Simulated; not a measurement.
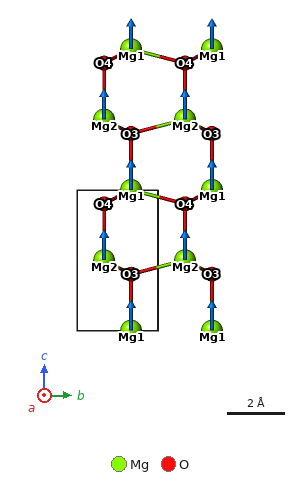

Crystalline MgO (P6_3mc): the whole Mg sublattice is shifted rigidly, along Cartesian [0 0 1], all else fixed. The picture shows the reference cell. The blue arrows give the direction of positive displacement. The picture is a ball-and-stick view of the cell of the calculation, repeated 2 × 2 × 2 with one cell outlined, seen along the a axis.

Level of theory: DFT PBEsol, scalar-relativistic, plane waves, PAW. (plane-wave cutoff 420 eV; k-point mesh 9 × 9 × 6; occupations gaussian; smearing width 0.05 eV; no spin polarisation). Energies (free energies at the smearing named) are counted from the cell as listed in its source, which wasn't relaxed.

```xyz
4
Lattice="3.3078 0.0000 0.0000 -1.6539 2.8646 0.0000 0.0000 0.0000 4.9829" Properties=species:S:1:pos:R:3 pbc="T T T"
Mg    0.0000    1.9098    0.0108
Mg    1.6539    0.9549    2.5022
O     0.0000    1.9098    2.0053
O     1.6539    0.9549    4.4968
```

What energies does the calculation give (the displacement: −0.1000, −0.0750, −0.0500, −0.0250, 0.0000, 0.0250, 0.0500, 0.0750, 0.0875, 0.1000 Å)?

| displacement (Å) | energy change (meV/cell) |
| --- | --- |
| −0.1000 | 52.2 |
| −0.0750 | 31.5 |
| −0.0500 | 15.1 |
| −0.0250 | 4.2 |
| 0.0000 | 0.0 |
| 0.0250 | 3.8 |
| 0.0500 | 17.1 |
| 0.0750 | 41.5 |
| 0.0875 | 58.5 |
| 0.1000 | 78.9 |

Of the computed points the lowest is at the displacement 0.00 Å, 0.0 meV/cell. A fit over the points gives a curvature at zero of about 13 eV/Å² per cell. The well is lopsided: at ±0.1000 Å the energy is 1.5 times higher on the positive side. At the highest point the shortest interatomic distance is 1.90 Å, against 1.97 Å in the reference. The distortion keeps the space group P6_3mc.

Run times: 10 of the runs behind this (PBEsol single point; inputs of 4 atoms) needed 1.3 to 1.4 s of wall time each (median 1.3 s), on one thread (processor not recorded). The program was a development build.
